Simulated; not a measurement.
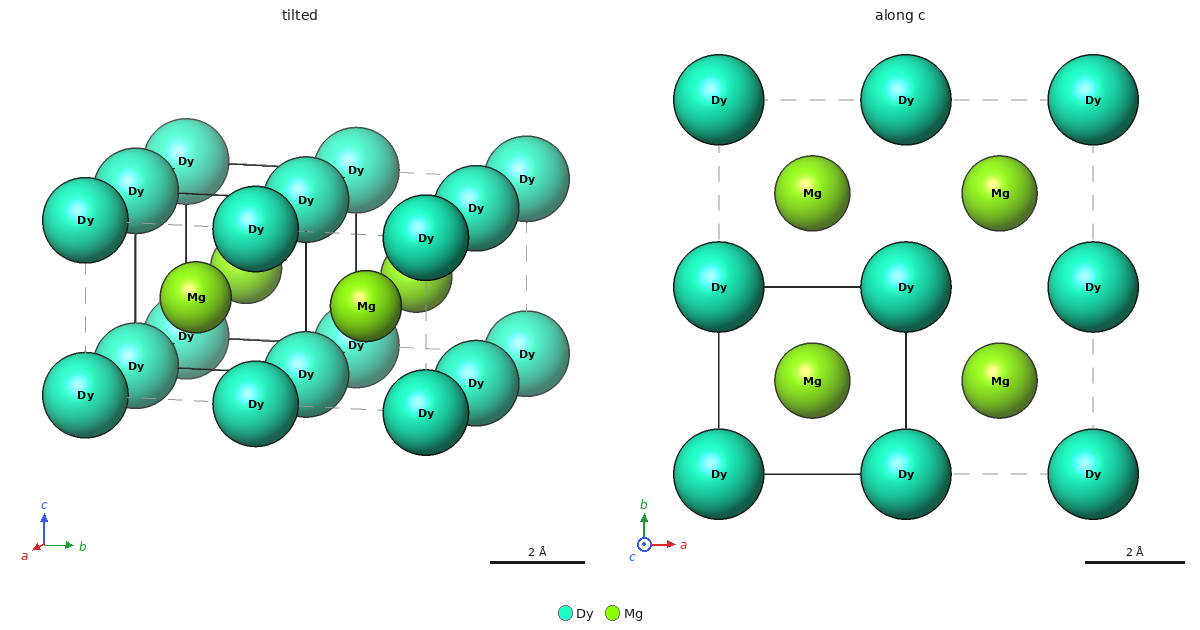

Spheres-only representation of a periodic structure, projected slightly off an axis and along the c axis. The picture spans 2×2×1 cells, one conventional unit cell being drawn with solid lines. Cell: a = 3.786 Å, b = 3.786 Å, c = 3.786 Å, α = 90.00°, β = 90.00°, γ = 90.00°.

- It has the composition DyMg.
- The structure has Pm-3m (No. 221) symmetry and a primitive cubic lattice.
- The structure is of the kind named caesium chloride (CsCl, B2) type.
- The cell has 2 atoms, namely 1 Dy, 1 Mg.
- Each Dy has eight Mg in a cubic arrangement at about 3.3 Å. About every Mg there are eight Dy in a cubic arrangement at about 3.3 Å.

It goes back to a structure as deposited in the Crystallography Open Database. Earlier steps of the study may have refined or changed the cell and positions. It was run through an electronic-structure code as a DFT input.

The run behind this (2 atoms in its input) took 18 min of wall time on one thread (processor not recorded). Command: `dft run input.yaml --threads 1 --pin off --max-ram 3072MiB --backend cpu --events-out ev --progress --plain --runs-dir out`. The program was a development build.
